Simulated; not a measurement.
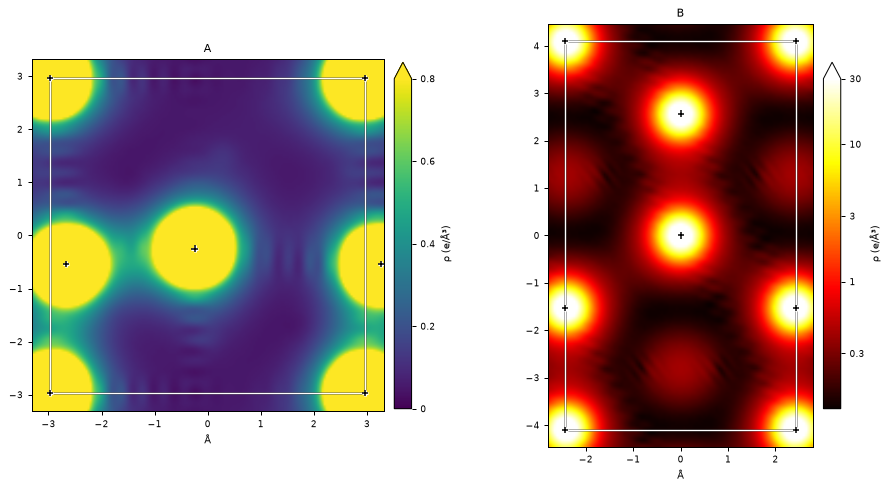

The valence electron density of 2 systems, each on a plane through atoms (crosses mark nuclei in the plane).

Computed with Kohn-Sham DFT of a periodic cell, PBEsol, built-in PAW.

System 1: FeGe2, the (11̄0) plane of the conventional cell. Space group I4/mcm; a cell that goes back to a database of computed crystals (as listed there, or changed since), not necessarily the ambient phase; spin-polarised.

System 2: Ge, the (001) plane of the conventional cell. Space group P4₃2₁2; not relaxed (largest force 0.9 eV/Å).

```xyz
12
Lattice="5.9300 0.0000 0.0000 0.0000 5.9300 0.0000 0.0000 0.0000 6.9800" Properties=species:S:1:pos:R:3 pbc="T T T"
Ge    2.2237    0.9885    5.2350
Ge    1.9765    5.1887    3.4900
Ge    3.7062    4.9415    1.7450
Ge    3.9535    0.7412    0.0000
Ge    5.1887    1.9765    3.4900
Ge    4.9415    3.7062    5.2350
Ge    0.7412    3.9535    0.0000
Ge    0.9885    2.2237    1.7450
Ge    3.4097    2.5202    1.7450
Ge    5.4852    5.4852    3.4900
Ge    2.5202    3.4097    5.2350
Ge    0.4447    0.4447    0.0000
```

> Match each panel to its system.

Panel A is system 2, Ge: the plane holds Ge. Ge–Ge (2.44 Å): the density is about 0.49 e/Å³ at the midpoint. Panel B is system 1, FeGe2: the plane holds Ge. Ge–Ge (2.57 Å): ρ is about 0.42 e/Å³ halfway.

Wall times: PBEsol band structure (12 atoms), 64 s on 4 threads of Intel Xeon Platinum 8259CL (Skylake/Cascade Lake); PBEsol cell relaxation (6 atoms), 99 s on one thread of Intel Xeon at 2.3 GHz. This isn't a like-for-like benchmark. The hosts were shared with other jobs. The program was a development build.
